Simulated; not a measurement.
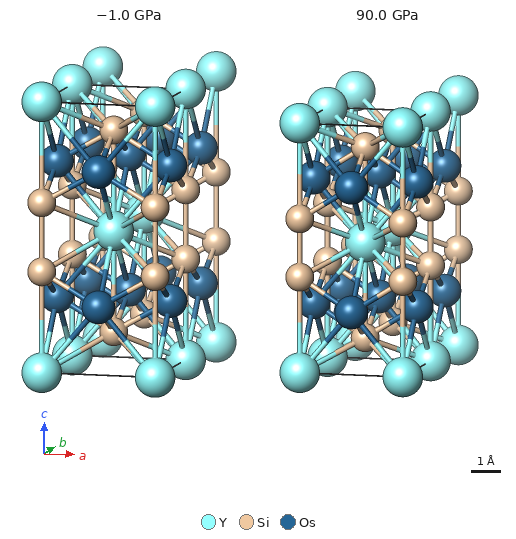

Solid YSi$_{2}$Os$_{2}$ (set up in I4/mmm), relaxed (cell and atoms) at several target pressures. The picture shows the first and the last member. The picture is a ball-and-stick view of the conventional cell (2 times the calculation's cell), repeated 1 × 2 × 1 with one cell outlined, seen slightly off an axis. Lengths and directions refer to the drawn axes.

Computed with an electronic-structure code: DFT PBEsol, scalar-relativistic, plane waves, PAW. (plane-wave cutoff 420 eV; k-point mesh 12 × 12 × 12 at −1.0 to 25.0, 14 × 14 × 14 at 50.0 and 90.0 GPa; occupations gaussian; smearing width 0.1 eV; no spin polarisation; cell and atoms relaxed; force threshold 0.008 eV/Å)

```
pressure (GPa)  volume (Å³/atom)  a (Å)  c (Å)
          −1.0            16.506  4.135  9.656
           0.0            16.415  4.127  9.638
           1.0            16.326  4.120  9.620
           4.0                 ?      ?      ?
          12.0            15.489  4.040  9.491
          25.0            14.746  3.968  9.367
          50.0            13.710  3.876  9.126
          90.0            12.566  3.759  8.896
```

Estimate the missing row from the others, and compare with the calculation.

Answer. Murnaghan's form V = V₀(1 + B′P/B₀)^(−1/B′), with V₀ = 16.415 Å³ from the row at zero pressure, fits the other rows with B₀ = 186 GPa and B′ = 4.11 (largest miss 0.014 Å³). At 4.0 GPa it gives 16.415 × (1 + 4.11 × 4.0/186)^(−1/4.11) = 16.080 Å³ per atom. The calculation gives 16.072 Å³/atom (a = 4.096 Å, c = 9.578 Å). The estimate is 0.008 Å³/atom too high. From the first member to the last: Si–Si 2.465 → 2.082 Å, Si–Y 3.173 → 2.854 Å, Os–Y 3.178 → 2.912 Å.

The whole series:

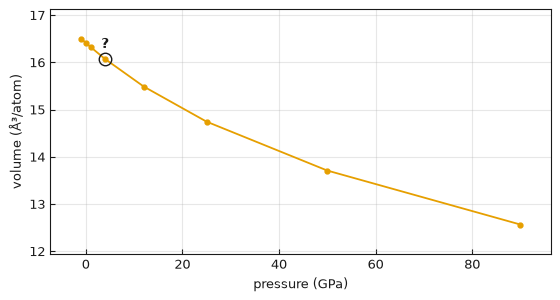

Each member starts from this one structure; whether another phase lies lower wasn't checked.

Time and hardware: 8 of the runs behind this (inputs of 5 atoms) needed 96 s to 2.3 min of wall time each (median 1.8 min), on one thread of Arm Neoverse V2. Of these: PBEsol cell relaxation, 97 s. Launch command: `dft run input.yaml --threads 1 --pin off --max-ram 2560MiB --backend cpu --events-out ev --progress --plain --runs-dir out`. The hosts were shared, so the times are rough. The program was a development build.
